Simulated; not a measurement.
# N: what the fields show

The calculation's input:

```
crystal:
  lattice:
    - [-3.816551681, 0.0, 0.0]
    - [-1.9082758405, -3.3052307106, 0.0]
    - [-0.7633103362, 0.0, 14.8290392674]
  atoms:
    - { symbol: "N", position: [0.1509010399, 0.3333333333, 0.9121614671] }
    - { symbol: "N", position: [0.2509010399, 0.3333333333, 0.4121614671] }
    - { symbol: "N", position: [0.1657656268, 0.3333333333, 0.8378385329] }
    - { symbol: "N", position: [0.2657656268, 0.3333333333, 0.3378385329] }
    - { symbol: "N", position: [0.6342343732, 0.6666666667, 0.1621614671] }
    - { symbol: "N", position: [0.5342343732, 0.6666666667, 0.6621614671] }
    - { symbol: "N", position: [0.6490989601, 0.6666666667, 0.0878385329] }
    - { symbol: "N", position: [0.5490989601, 0.6666666667, 0.5878385329] }
basis:
  ecutwfc: 420
kpoints:
  mp_grid: { grid: [7, 7, 2] }
hamiltonian:
  xc: pbe
  dispersion: d3bj
scf:
  occupations: { method: gaussian, width: 0.05 }
output:
  forces: true
  stress: true
  eigenvalues: true
  write_density: true
  write_potential: true
  elf: true
  volumetric_format: npy
```

Command:

```sh
dft run input.yaml --threads 2 --pin off --max-ram 5120MiB --backend cpu --events-out ev --progress --plain --runs-dir out
```

Below, planes, directions and counts refer to the conventional cell (a = 3.82 Å, b = 3.82 Å, c = 14.85 Å, α = 88.53°, β = 87.05°, γ = 60.00°).

Space group P-1; a cell that goes back to a database of computed crystals (as listed there, or changed since), not necessarily the ambient phase.

Computed with DFT PBE+D3(BJ), scalar-relativistic, plane waves, PAW.

In a PAW calculation such maps are meaningful between the atoms, not at the nuclei.

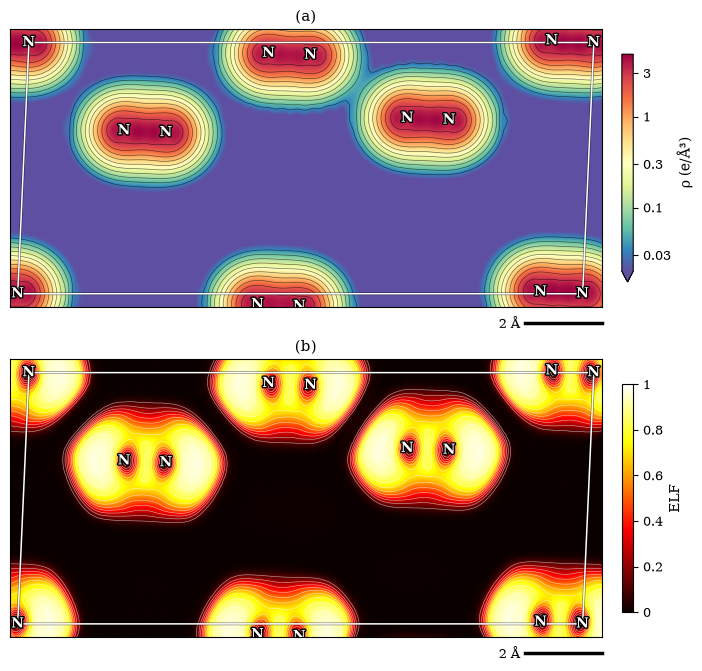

Figure 1. (a) valence charge density (pseudo); (b) ELF on the (11̄0) plane of the conventional cell.

**What does the map show?**

The section cuts through N sites.
N–N (1.10 Å): ρ at the midpoint is about 4.6 e/Å³; the ELF peaks at about 0.85 between the atoms (inside overlapping PAW spheres, so only a guide): a short, multiple covalent bond.
The density dies away to nearly zero in the voids.
The ELF also peaks beside N, away from the bonds: lone-pair regions.

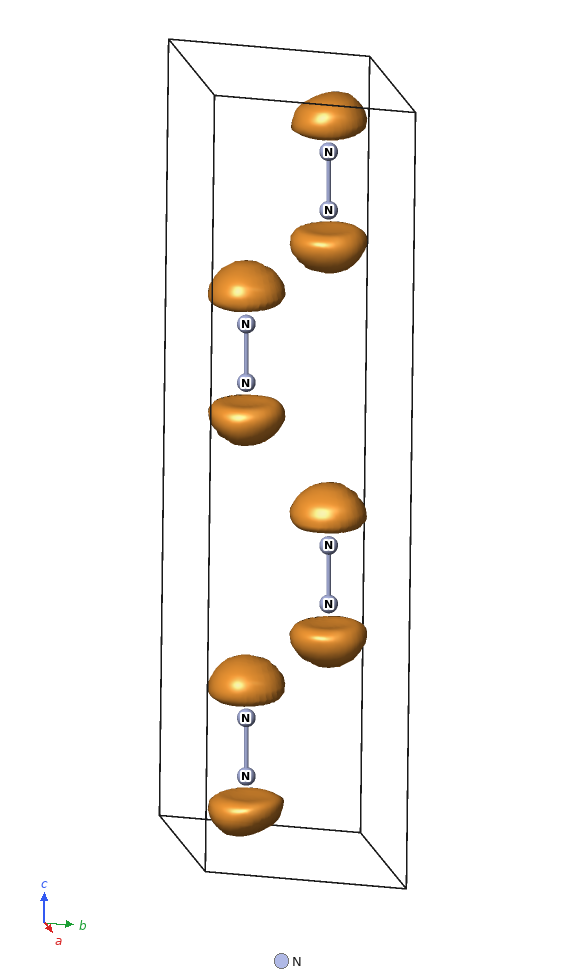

Figure 2. Isosurface of the electron localisation function at 0.9 (orange), seen slightly off an axis. Core shells and regions of very low density are left out. Sticks mark near contacts.

**Where are the electrons localised?**

The ELF exceeds this value in eight lobes on N, pointing away from the bonds (lone pairs), counted in one cell of 8 atoms. Any copies at cell faces, edges or corners count once.

**Does the calculation give a band gap?**

It is gapped, with a Kohn–Sham gap of 7.0 eV at the computed k-points, an upper bound to the gap of this method.

Cost: a run of the PBE+D3(BJ) single point behind this (8 atoms in its input) took 10 s on 2 threads of Arm Neoverse V1, with a peak memory of 0.51 GiB. The host was shared, and the program was a development build.
